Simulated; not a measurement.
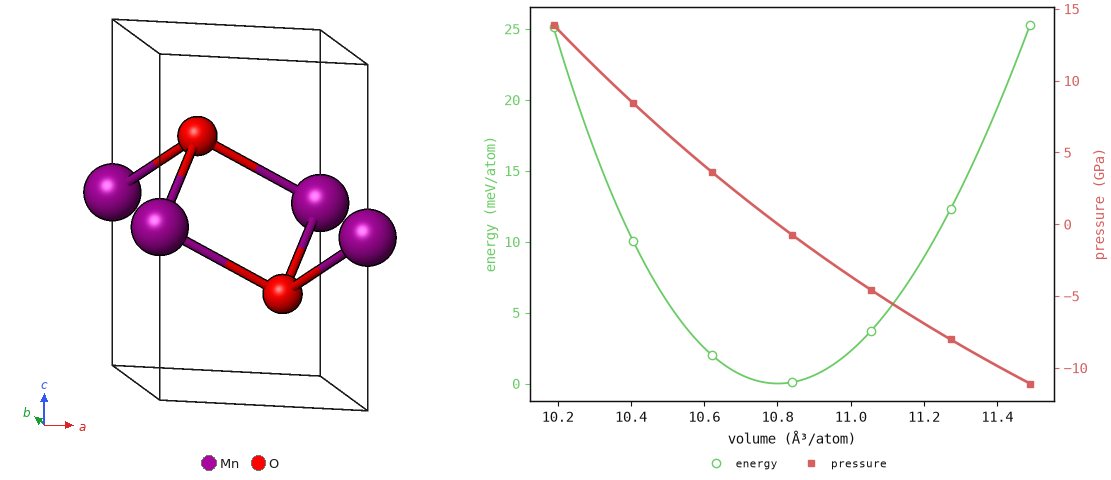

Plotted: energy and pressure against volume for MnO₂, space group P-3m1 (No. 164). The conventional cell is drawn beside the plot.

Structure:
```cif
data_structure
_symmetry_space_group_name_H-M 'P 1'
_symmetry_Int_Tables_number 1
_cell_length_a 2.8566
_cell_length_b 2.8566
_cell_length_c 4.6014
_cell_angle_alpha 90.000
_cell_angle_beta 90.000
_cell_angle_gamma 120.000
_cell_volume 32.52
loop_
_atom_site_label
_atom_site_type_symbol
_atom_site_fract_x
_atom_site_fract_y
_atom_site_fract_z
_atom_site_occupancy
Mn1 Mn 0.00000 0.00000 0.50000 1
O1 O 0.33333 0.66667 0.70629 1
O2 O 0.66667 0.33333 0.29371 1
```

How it was computed, with an electronic-structure code: plane-wave DFT, collinear spins; energies at scaled volumes of the given cell, shape and fractions fixed, counted from the fit's minimum, third-order Birch-Murnaghan fit. Level: r2SCAN, collinear spin.

- k mesh: 11×11×6
- occupations: Fermi–Dirac
- smearing width: 0.05 eV
- potentials: built-in PAW
- wave cutoff: 500 eV
- density cutoff: 2000 eV

How stiff is the solid, and where is its volume at rest?

Answer. A third-order Birch–Murnaghan fit gives V0 = 10.80 Å³/atom, B0 = 208 GPa and B′ = 4.7.

Read off the course of the pressure.

Answer. It falls from 13.87 GPa at volume 10.19 Å³/atom to −11.09 GPa at 11.49 Å³/atom, and changes sign near 10.80 Å³/atom.

Note: state may lie high; the atomic fractions, and in a volume scan the shape, are frozen while scaling, which makes layered, chain and framework solids too stiff.

Time and hardware: the r2SCAN equation of state behind this (3 atoms in its input) took 73 s on 2 threads of Arm Neoverse V2. The host was shared with other jobs. The program was a development build.
